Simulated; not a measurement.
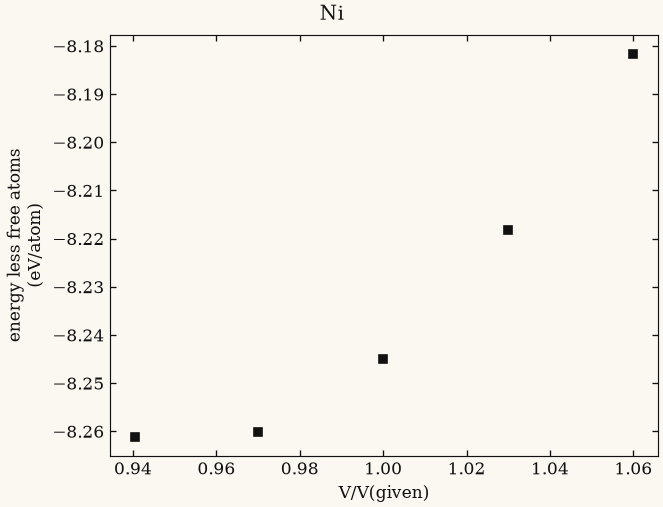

The plot gives the computed energy less free atoms against V/V(given) for Ni, space group P6_3/mmc (No. 194).

The given structure:
```
CELL_PARAMETERS angstrom
2.44802 0.00000 0.00000
-1.22401 2.12005 0.00000
0.00000 0.00000 4.07281
ATOMIC_POSITIONS crystal
Ni 0.33333 0.66667 0.25000
Ni 0.66667 0.33333 0.75000
```

Computed with an electronic-structure code: periodic Kohn-Sham DFT of a crystal at fixed atoms, scaled to the stated factor times the given cell; pressure positive in compression, energy less spherical unpolarised free atoms. Level: LDA, collinear spin. The state reached is ferromagnetic.

```tsv
setting	value
method	all-electron LAPW
relativity	scalar
k mesh	15×15×8
occupations	Fermi–Dirac
smearing width	0.08 eV
basis error target	1 (meV/atom)
nucleus	Gaussian
```

V(given) is 10.57 Å³/atom.

From this curve and the settings, what does the calculation give for the pressure and cell moment at the same points?

The pressure falls from 3.5 GPa at V/V(given) 0.941 to −20.7 GPa at 1.060, and changes sign near 0.954. The cell moment rises from 1.219 μB at V/V(given) 0.941 to 1.279 μB at 1.060.

| V/V(given) | pressure (GPa) | cell moment (μB) |
| --- | --- | --- |
| 0.941 | 3.5 | 1.219 |
| 0.970 | −4.2 | 1.238 |
| 1.000 | −10.8 | 1.254 |
| 1.030 | −16.2 | 1.267 |
| 1.060 | −20.7 | 1.279 |

Keep in mind: the moment on Ni can depend on the start; the atomic fractions, and in a volume scan the shape, are frozen while scaling, which makes layered, chain and framework solids too stiff.

Cost: 5 timed runs behind this (inputs of 2 atoms) took 73 to 89 s of wall time each (median 84 s), on one thread (processor not recorded). The program was a development build.
